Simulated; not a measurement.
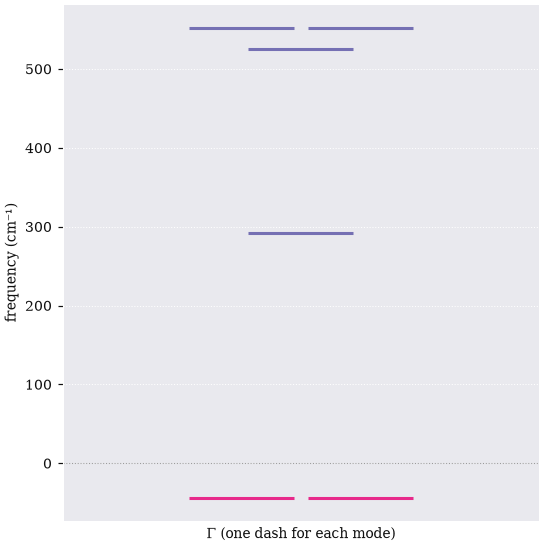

Plotted: zone-centre optical phonon frequencies (the three acoustic modes are left out) for AgB₂, space group P6/mmm (No. 191). Imaginary frequencies are drawn as negative.

The given structure:
```xyz
3
Lattice="3.0206 0.0000 0.0000 -1.5103 2.6159 0.0000 0.0000 0.0000 3.9902" Properties=species:S:1:pos:R:3 pbc="T T T"
Ag    0.0000    0.0000    0.0000
B     0.0000    1.7440    1.9951
B     1.5103    0.8720    1.9951
```

Calculation: harmonic phonon frequencies at the zone centre with atoms at rest in the given cell, without the long-range term of polar modes, the three translations left out, imaginary frequencies are negative; plane waves with PAW datasets, Γ-centred k mesh. Level: PBEsol, no spin polarisation.

```json
{"setting": "wave cutoff", "value": "420 eV"}
{"setting": "k mesh", "value": "18×18×10"}
{"setting": "occupations", "value": "Fermi–Dirac"}
{"setting": "smearing width", "value": "0.15 eV"}
{"setting": "volume relative to the relaxed cell", "value": "1.02"}
{"setting": "phonon method", "value": "linear response"}
```

> Is the structure dynamically stable by these modes?

Two modes are imaginary, the softest at 43.4i cm⁻¹, so the structure is dynamically unstable.

> Where does the highest mode lie?

The highest mode lies at 552.1 cm⁻¹.

Keep in mind: metal sensitive to the k mesh.

Run time: the PBEsol phonon run behind this took 2.4 min on one thread of Arm Neoverse V1, with a peak memory of 1 GiB. Launch command: `dft run input.yaml --threads 1 --pin off --max-ram 3072MiB --backend cpu --events-out ev --progress --plain --runs-dir out`. The host was shared, so the time is rough. The program was a development build.
